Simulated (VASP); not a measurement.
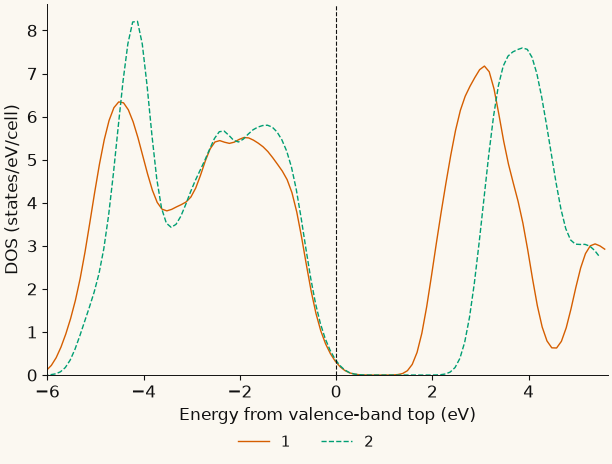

Total densities of states of rutile TiO₂, space group P4_2/mnm (No. 136), 6 atoms in the cell (a = 4.592 Å, c = 2.942 Å (tetragonal axes)), by two methods on the same cell. The DOS curves are built from the levels of the k mesh with Gaussians 0.55 eV wide, which also blur the band edges; ripples of that width can come from the mesh. Each is counted from its own valence-band top.

Which curve is which? The methods: PBEsol, TB-mBJ.

1 is PBEsol; 2 is TB-mBJ. PBEsol gives a gap of 1.83 eV and TB-mBJ gives a gap of 2.73 eV.

Settings. PBEsol: VASP PAW PBE potentials, release 64 (Ti_sv, O), no spin polarisation, no spin-orbit coupling, 6×6×10 k mesh, 520 eV cutoff, Gaussian smearing of 0.02 eV (VASP). TB-mBJ: VASP PAW PBE potentials, release 64 (Ti_sv, O), no spin polarisation, no spin-orbit coupling, 6×6×10 k mesh, 520 eV cutoff, Gaussian smearing of 0.02 eV (VASP).

Gaps are the smallest over all k points computed. The PAW data sets were made with another functional. The cell was derived from a database entry in an earlier step, so it needn't be the measured one. LDA, GGA and most meta-GGA functionals understate gaps. TB-mBJ: this is a model potential built to give gaps, with no total energy.

Wall times with 6 atoms in the input: PBEsol band structure, 2.8 min; TB-mBJ band structure, 9 min. They ran on one MPI rank of AMD EPYC 9R45 (Zen 5). Launch command: `mpirun -np 1 vasp_std > vasp.out`. The times give a sense of scale, and aren't a controlled comparison. The hosts were shared with other jobs.
